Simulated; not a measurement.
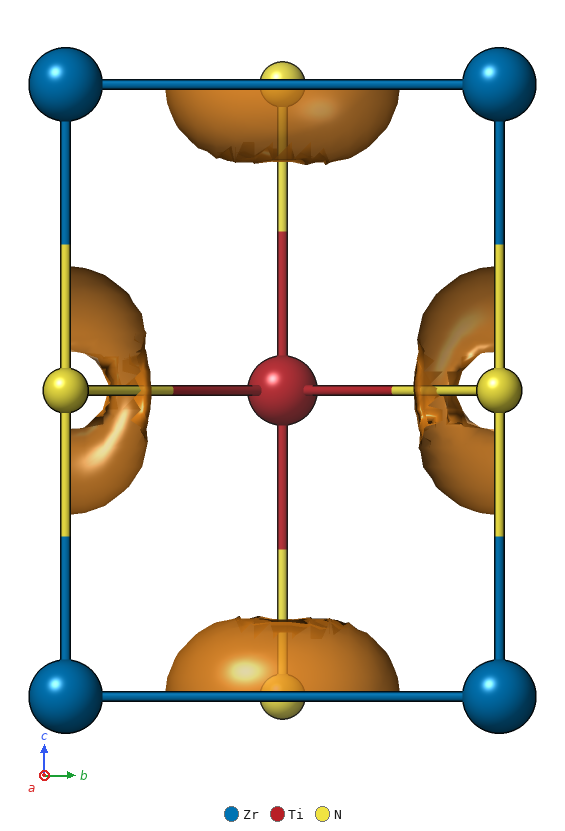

*ZrTiN2. Deformation density (self-consistent density less superposed neutral spherical atoms): orange surfaces at +0.1, none at −0.1 e/Å³, in the conventional cell seen along the a axis (the regions close to the nuclei are left out). Cores are masked to 1.0 Å (Zr), 1.0 Å (Ti) and 0.6 Å (N).*

Space group P4/mmm; the calculation finds a residual pressure of about −3 GPa at this fixed cell. The cell comes from a database of computed structures, not from a measurement.

Computed with DFT PBE, scalar-relativistic, plane waves, PAW.

In a PAW calculation such maps are meaningful between the atoms, not at the nuclei.

```xyz
4
Lattice="3.1587 0.0000 0.0000 0.0000 3.1587 0.0000 0.0000 0.0000 4.4597" Properties=species:S:1:pos:R:3 pbc="T T T"
Zr    0.0000    0.0000    0.0000
Ti    1.5794    1.5794    2.2298
N     0.0000    0.0000    2.2298
N     1.5794    1.5794    0.0000
```

Question: Read the map: where is density gained and where lost?

Answer: N–Ti (2.23 Å): Δρ is +0.02 e/Å³ at the midpoint (close to a masked core, so read it with care). N–Zr (2.23 Å): Δρ is +0.03 e/Å³ at the midpoint (close to a masked core, so read it with care). Ti–Zr (3.16 Å): Δρ is −0.02 e/Å³ at the midpoint. Zr–Zr (3.16 Å): Δρ is −0.02 e/Å³ at the midpoint. Over the whole cell, outside the masked cores, the largest gain lies at the edge of the masked core of N, and the largest loss lies at the edge of the masked core of Zr. In all about 0.24 e an atom is rearranged against the free atoms. Bader charges: Zr +2.00, Ti +1.67 and N −1.83 e.

Run time: 32 s on 1 thread of Arm Neoverse V1, with other jobs on the host, peak memory 0.39 GiB.
